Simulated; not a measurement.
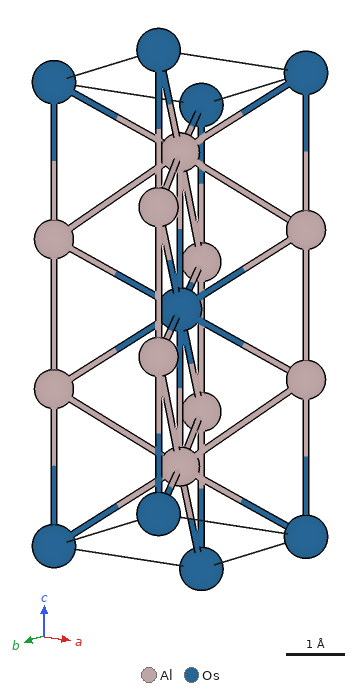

The starting point is solid Al₂Os (set up in I4/mmm). A ball-and-stick model of the cell of the calculation, seen from a free direction.

The calculation used an electronic-structure code, DFT PBEsol, scalar-relativistic, plane waves, PAW. Set-up: plane-wave cutoff 420 eV; k-point mesh 12 × 12 × 4; occupations gaussian; smearing width 0.02 eV; no spin polarisation.

Change: Equal strain along all axes, −4.5 %, is applied. The cell is then held and the atoms relaxed.

Input file:
```yaml
crystal:
  lattice:
    - [3.0134912568, 0.0, 0.0]
    - [0.0, 3.0134912568, 0.0]
    - [0.0, 0.0, 7.9235869683]
  atoms:
    - { symbol: Al, position: [0.0, 0.0, 0.3368885587] }
    - { symbol: Al, position: [0.5, 0.5, 0.1631114413] }
    - { symbol: Al, position: [0.5, 0.5, 0.8368885587] }
    - { symbol: Al, position: [0.0, 0.0, 0.6631114413] }
    - { symbol: Os, position: [0.0, 0.0, 0.0] }
    - { symbol: Os, position: [0.5, 0.5, 0.5] }
basis:
  ecutwfc: 420
kpoints:
  mp_grid: { grid: [12, 12, 4] }
hamiltonian:
  xc: pbesol
scf:
  occupations: { method: gaussian, width: 0.02 }
output:
  forces: true
  stress: true
  eigenvalues: true
relax:
  adjacent_minimum: "off"
  f_tol: 0.008
  max_steps: 40
```

> Predict the response.

Energy change: +183 meV per atom. The pressure goes from 0.0 to 37.3 GPa. The principal stresses (compression positive) are 37.8 GPa along c and 37.0 GPa across it. Cell: a = b 3.155 → 3.013 Å (−4.5 %), c 8.297 → 7.924 Å (−4.5 %). Volume −12.9 %. The largest moves relative to the cell, 0.019 Å, are those of Al1, Al2, Al3 and Al4. Al3 goes along −c. Os stays in place. Some distances before and after: Al–Os 2.809 → 2.663 Å, Al–Al 2.673 → 2.530 to 2.597 Å, Al–Os 2.603 → 2.495 Å. The space group stays I4/mmm (No. 139).

Drawn alike, the variant:

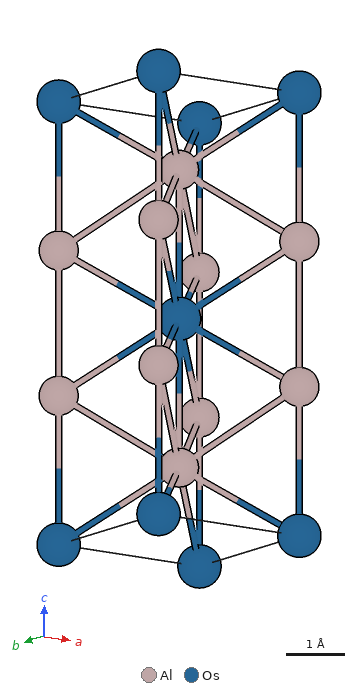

Wall-clock times with 6 atoms in the input, where recorded: PBEsol single point, 13 s; PBEsol relaxation, 22 s. They ran on one thread (processor not recorded). This isn't a like-for-like benchmark. The program was a development build.
